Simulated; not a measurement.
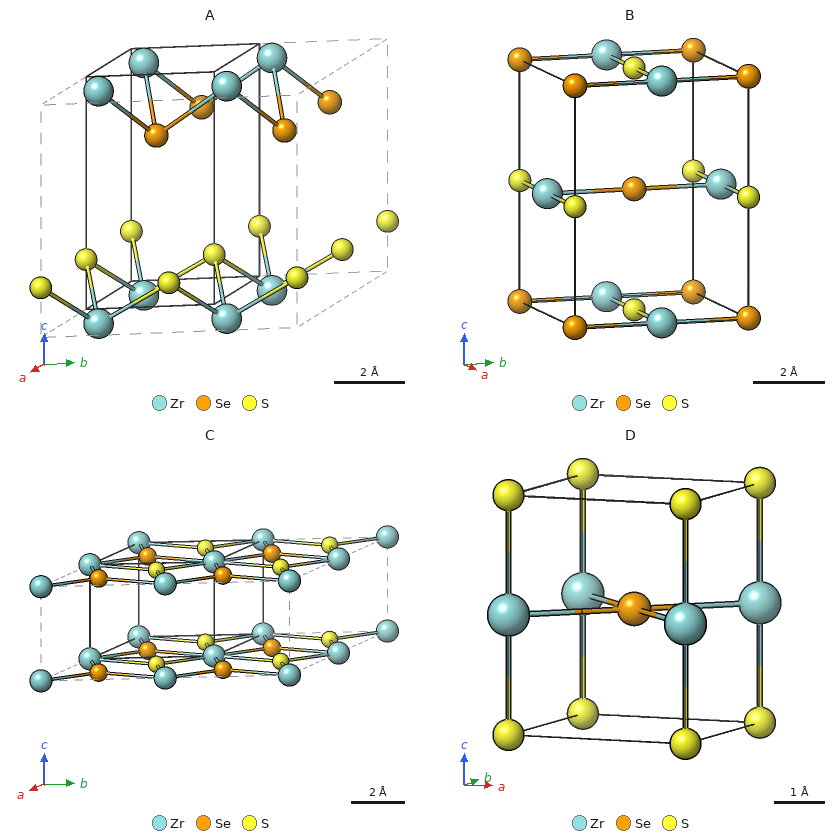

Four structures of ZrSeS, each relaxed to rest (conventional cells in solid outline, small ones repeated, each panel with its own scale). Method: DFT PBE, scalar-relativistic, plane waves, PAW, without spin polarisation.

> Name the structure in each panel.

A: 3 atoms a cell on a primitive hexagonal lattice, P3m1; B: 6 atoms a cell on a body-centred orthorhombic lattice, Immm; C: 3 atoms a cell on a primitive hexagonal lattice, P-6m2; D: 3 atoms a cell on a primitive tetragonal lattice, P4/mmm.

> Which of these is lowest in energy, and how far above it do the others lie?

A, then D (+382 meV/atom), B (+926 meV/atom) and C (+1073 meV/atom), energies at zero smearing.

> Collect the results in a table.

| panel | structure | E − E(lowest) (meV/atom) | volume (Å³/atom) | gap (eV) |
| --- | --- | --- | --- | --- |
| A | P3m1 | 0 | 27.8 | 0.67 |
| D | P4/mmm | 382 | 24.6 | metal |
| B | Immm | 926 | 29.4 | metal |
| C | P-6m2 | 1073 | 23.8 | metal |

Some of these may be structure types tried for this composition rather than known phases, and the most stable form need not be among them. Gaps are taken on the k-mesh, the band path or extra points of each run.

Timing: 4 timed runs behind this (PBE cell relaxation; inputs of 3 atoms) took 65 s to 5 min of wall time each, on one thread of Intel Xeon Platinum 8259CL (Skylake/Cascade Lake). Launch command: `dft run input.yaml --threads 1 --pin off --max-ram 2560MiB --backend cpu --events-out ev --progress --plain --runs-dir out`. The hosts were shared with other jobs. The program was a development build.
